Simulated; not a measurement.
System: RbCaH₃, space group Pm-3m (No. 221).

Structure:
```cif
data_structure
_symmetry_space_group_name_H-M 'P 1'
_symmetry_Int_Tables_number 1
_cell_length_a 4.5470
_cell_length_b 4.5470
_cell_length_c 4.5470
_cell_angle_alpha 90.000
_cell_angle_beta 90.000
_cell_angle_gamma 90.000
_cell_volume 94.01
loop_
_atom_site_label
_atom_site_type_symbol
_atom_site_fract_x
_atom_site_fract_y
_atom_site_fract_z
_atom_site_occupancy
Rb1 Rb 0.00000 0.00000 0.00000 1
Ca1 Ca 0.50000 0.50000 0.50000 1
H1 H 0.00000 0.50000 0.50000 1
H2 H 0.50000 0.00000 0.50000 1
H3 H 0.50000 0.50000 0.00000 1
```

Method: volume and cell lengths of one structure relaxed by several density functionals; plane waves with PAW datasets, Γ-centred k mesh. All runs: no spin polarisation.

```json
{"setting": "occupations", "value": "Gaussian"}
{"setting": "smearing width", "value": "0.02 eV"}
```

The space group named is that of the starting cell.

What does the calculation give for the volume by functional? The cases: PBE+D3(BJ); PBE; LDA.

LDA gives 17.01 Å³/atom, PBE+D3(BJ) 17.93 Å³/atom and PBE 18.72 Å³/atom.

```tsv
functional	volume (Å³/atom)	gap on the k mesh (eV)
PBE+D3(BJ)	17.93	3.245
PBE	18.72	3.278
LDA	17.01	2.830
```

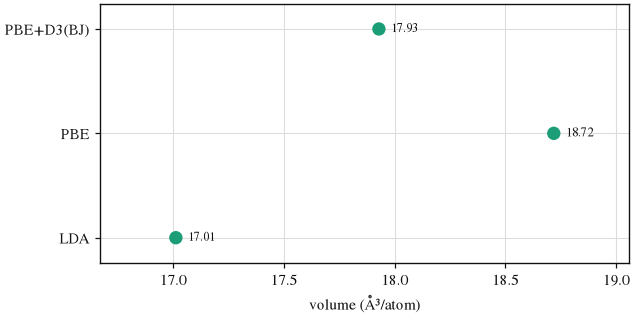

Wall times with 5 atoms in the input, where recorded: PBE cell relaxation, 3.4 s on 2 threads of Arm Neoverse V2; LDA cell relaxation, 13 s on one thread (processor not recorded); PBE+D3(BJ) cell relaxation, 15 s on one thread (processor not recorded). Each time covers all that its run computed. Some hosts were shared, so the times are rough. The program was a development build.
